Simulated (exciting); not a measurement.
# HfC: 7 runs along one coordinate

System: HfC (2 atoms in the cell).
Method: Kohn-Sham DFT of a periodic cell, LDA, all-electron LAPW+lo, shipped species files, no spin polarisation (exciting sodium).

The 7 runs differ only in the geometry, by an even scaling of the cell at fixed fractional positions. The structure derives from an entry of the Crystallography Open Database.

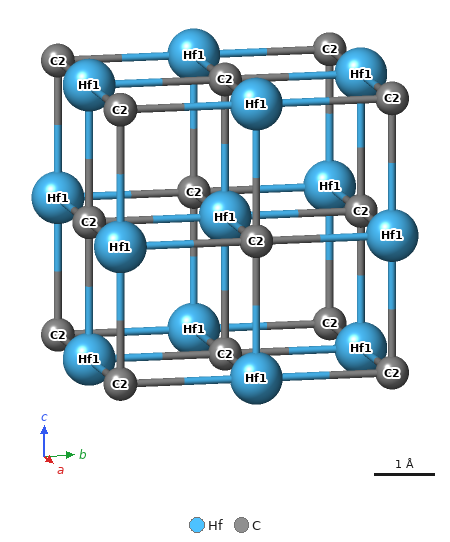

Figure 1. The structure of run 4 (ball-and-stick view of the cell 4 times as large as that of the calculation, set on its symmetry axes, seen slightly off an axis; atoms are numbered from 1 in the order of the input).

## Input of run 4
```
<input>
  <title>HfC</title>
  <structure speciespath="./" tshift="false">
    <crystal scale="6.2135074315">
      <basevect>0.000000000000 0.707106781185 0.707106781185</basevect>
      <basevect>0.707106781185 0.000000000000 0.707106781185</basevect>
      <basevect>0.707106781185 0.707106781185 0.000000000000</basevect>
    </crystal>
    <species speciesfile="Hf.xml" rmt="2.3">
      <atom coord="0.500000000000 0.500000000000 0.500000000000"/>
    </species>
    <species speciesfile="C.xml" rmt="1.45">
      <atom coord="0.000000000000 0.000000000000 0.000000000000"/>
    </species>
  </structure>
  <groundstate do="fromscratch" ngridk="5 5 5" rgkmax="7.5" gmaxvr="14" lmaxapw="10" lmaxmat="10" lmaxvr="8" xctype="LDA_PW" stype="Fermi Dirac" swidth="0.00499791" nempty="14" ValenceRelativity="iora*" epsengy="1e-05" epspot="1e-05" maxscl="60" outputlevel="normal"/>
</input>
```

Command:
```bash
OMP_NUM_THREADS=1 exciting_smp
```

Lattice vectors (Å) and fractional positions of run 4:
```
   0.000000    2.325000    2.325000
   2.325000    0.000000    2.325000
   2.325000    2.325000    0.000000
Hf  0.500000  0.500000  0.500000
C   0.000000  0.000000  0.000000
```

Run 5 has the same physical settings and fractional positions; its lattice vectors (Å) are:
```
   0.000000    2.340398    2.340398
   2.340398    0.000000    2.340398
   2.340398    2.340398    0.000000
```

## Results, with one run withheld

| run | volume per atom (Å³) | free energy per atom, from the lowest run given (meV) |
| --- | --- | --- |
| 1 | 11.814 | 1.03 |
| 2 | 12.065 | 0.00 |
| 3 | 12.317 | 7.18 |
| 4 | 12.568 | 21.62 |
| 5 | 12.819 | ? |
| 6 | 13.071 | 70.05 |
| 7 | 13.322 | 102.73 |

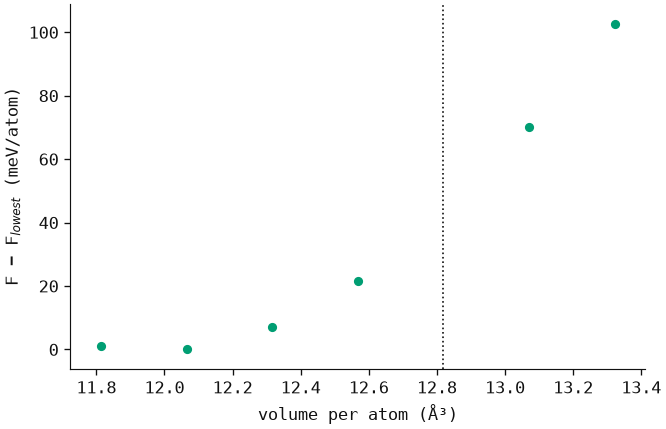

Figure 2. Free energy per atom of the runs given; the dotted line marks run 5.

What should run 5 give?

A cubic polynomial in V^(−2/3) (the Birch–Murnaghan form), fitted to the 6 runs given, misses them by at most 0.02 meV per atom. With x = V^(−2/3) − 0.18559 Å⁻², it reads F = 17.502 − 6558.2 x + 5.9678e+05 x² − 4.8617e+05 x³ (meV per atom). At run 5 it gives 42.76 meV per atom, and the run itself gives 42.88. The fit has its minimum at 11.968 Å³ per atom, where V d²F/dV² gives 256 GPa: the bulk modulus at this level, since symmetry fixes the shape and the positions.

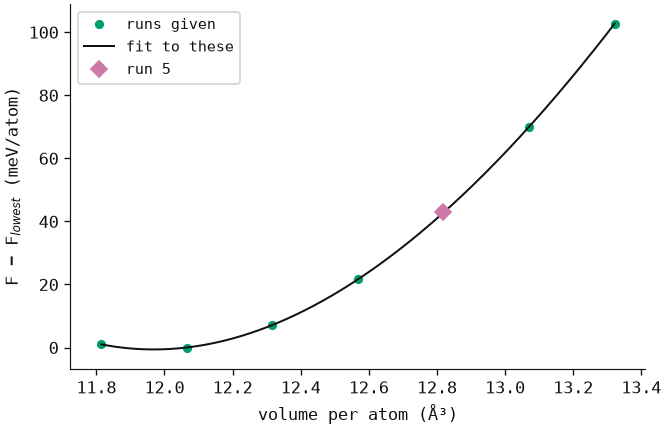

Figure 3. The fit and the withheld run.

## Some lines of the output (run 5)
```
[...]
 DOS at Fermi energy (states/Ha/cell)       :        18.39058178
 Absolute change in total energy   (target) :  0.242778E-03  ( 0.100000E-04)
 Total energy                               :    -15126.70071901
 Fermi energy                               :         0.42403283
 DOS at Fermi energy (states/Ha/cell)       :        18.39057655
 Absolute change in total energy   (target) :  0.205818E-04  ( 0.100000E-04)
 Total energy                               :    -15126.70072475
 DOS at Fermi energy (states/Ha/cell)       :        18.39058114
 Absolute change in total energy   (target) :  0.574015E-05  ( 0.100000E-04)
 Total energy                               :    -15126.70072287
 DOS at Fermi energy (states/Ha/cell)       :        18.39058043
 Absolute change in total energy   (target) :  0.187630E-05  ( 0.100000E-04)
 Total energy                               :    -15126.70072289
 DOS at Fermi energy (states/Ha/cell)       :        18.39058088
```

Notes: Spin–orbit coupling is left out, which matters for Hf.

Time and hardware: 7 timed runs behind this (LDA equation of state; inputs of 2 atoms) took 65 to 82 s of wall time each (median 77 s), on one thread of Arm Neoverse N1. The hosts were shared with other jobs.
